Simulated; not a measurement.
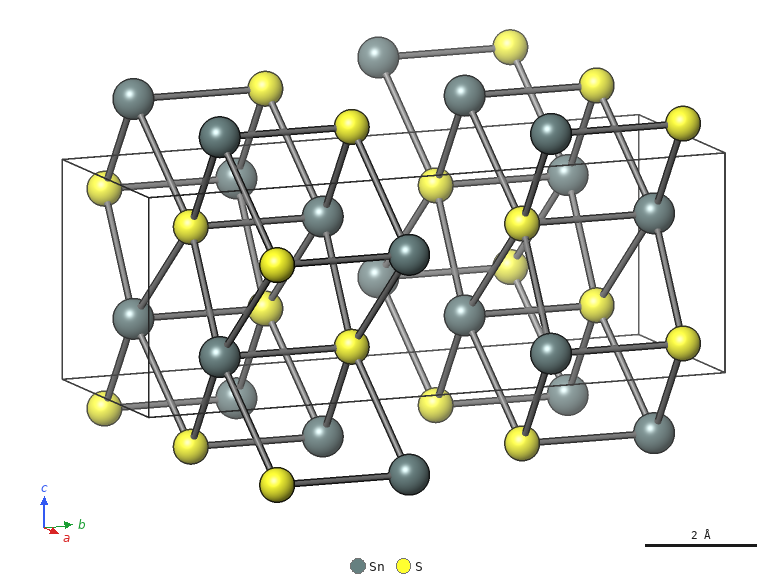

Ball-and-stick drawing of the structure, looking slightly off an axis. The edges of the conventional unit cell are marked. Bonded neighbours in the next cells are drawn too. Cell: a = 4.05 Å, b = 11.35 Å, c = 4.06 Å, α = 90.00°, β = 90.00°, γ = 90.00°.

It goes back to a measured structure from the Crystallography Open Database. Earlier steps of the study may have refined or changed the cell and positions. It went into a calculation with the program.

**In words:**

The structure is one of SnS. The lattice is base-centred orthorhombic and the space group Cmcm (No. 63). Counting shared atoms by their share gives 4 Sn, 4 S, or 8 atoms. Each Sn is bonded to five S in a distorted square pyramidal arrangement at about 2.6 to 2.9 Å. Each S atom is coordinated by five Sn in a distorted square pyramidal arrangement at about 2.6 to 2.9 Å. The contacts within bonding distance build SnS layers parallel to (010).

Results below were computed with DFT PBEsol, scalar-relativistic, plane waves, PAW; the settings were E_cut = 420 eV, k-points about 0.16 Å⁻¹ apart, Gaussian smearing of 0.02 eV, no spin polarisation.

**Does it come out as a metal, or with a gap?**

A semiconductor at this level, with a gap of 0.10 eV, indirect.

**What are the atomic charges by Bader's partition?**

Sn +0.96 e; S -0.96 e.

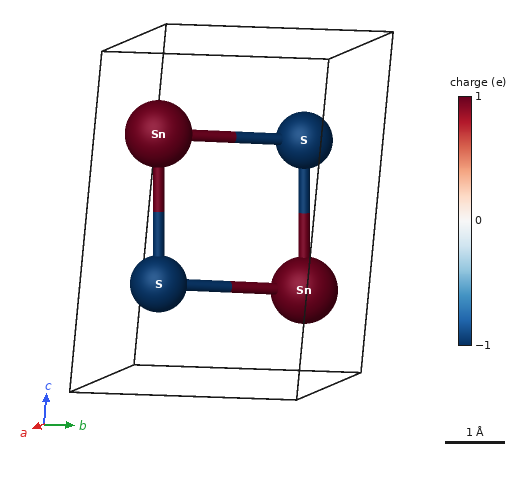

The atoms coloured by those charges. The run's cell of 4 atoms is drawn in a reduced setting, so axes and origin can differ from the first picture.

**Is the structure in equilibrium?**

No. The largest force is 0.08 eV/Å, on Sn. The pressure is -0.8 GPa, so the cell would contract.

Cost: the PBEsol single point behind this (4 atoms in its input) needed 1.7 min of wall time on one thread of Intel Xeon Platinum 8488C (Sapphire Rapids), with a peak memory of 1.1 GiB. Command: `dft run input.yaml --threads 1 --pin off --max-ram 2560MiB --backend cpu --events-out ev --progress --plain --runs-dir out`. The host was shared, and the program was a development build.
